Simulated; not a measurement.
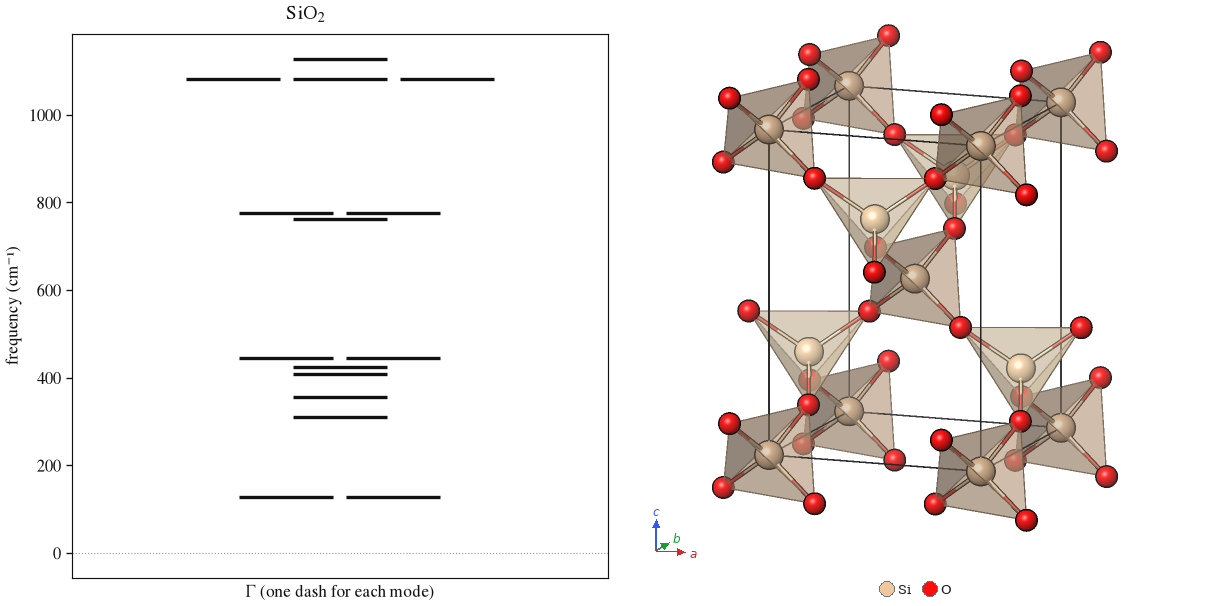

The plot gives the computed zone-centre optical phonon frequencies (the three acoustic modes are left out) for SiO₂, space group I-42d (No. 122). The conventional cell is drawn beside the plot.

Structure:
```xyz
6
Lattice="-2.4854 2.4854 3.6491 2.4854 -2.4854 3.6491 2.4854 2.4854 -3.6491" Properties=species:S:1:pos:R:3 pbc="T T T"
Si    0.0000    0.0000    0.0000
Si    0.0000    2.4854    1.8245
O     1.2427    2.9413    2.7368
O     0.4559    1.2427    0.9123
O    -1.2427    2.0295    2.7368
O    -0.4559    3.7281    0.9123
```

Computed with an electronic-structure code: harmonic phonon frequencies at the zone centre with atoms at rest in the given cell, without the long-range term of polar modes, the three translations left out, imaginary frequencies are negative; plane waves with PAW datasets, Γ-centred k mesh. Level: LDA, no spin polarisation.

wave cutoff 420 eV; k mesh 8×8×8; occupations fixed; volume relative to the relaxed cell 1.02; phonon method linear response.

This calculation gives: highest mode 1127.5 cm⁻¹ and lowest optical mode 127.7 cm⁻¹.

Now the cell is compressed by 3.9 % in volume, to 14.44 Å³/atom. Predict the effect.

The highest mode falls from 1127.5 to 1112.9 cm⁻¹ (−1.3 %) and the lowest optical mode rises from 127.7 to 144.1 cm⁻¹ (+13 %). The shift of the highest mode amounts to a Grüneisen parameter of −0.33.

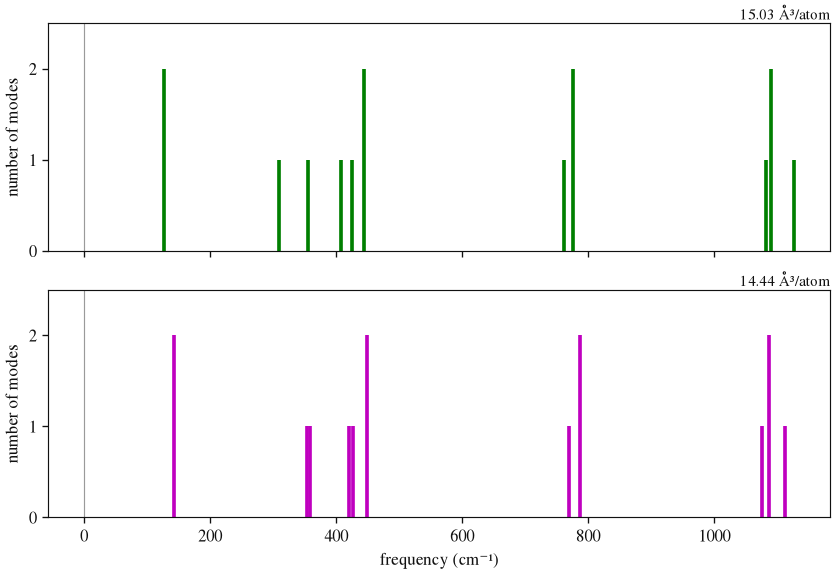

The two results together.

Cost: of two timed runs behind this (LDA phonon), the shorter took 3.5 min of wall time and the longer 3.9 min, on 2 threads of Arm Neoverse V2. Launch command: `dft run input.yaml --threads 2 --pin off --max-ram 6144MiB --backend cpu --events-out ev --progress --plain --runs-dir out`. The hosts were shared with other jobs. The program was a development build.
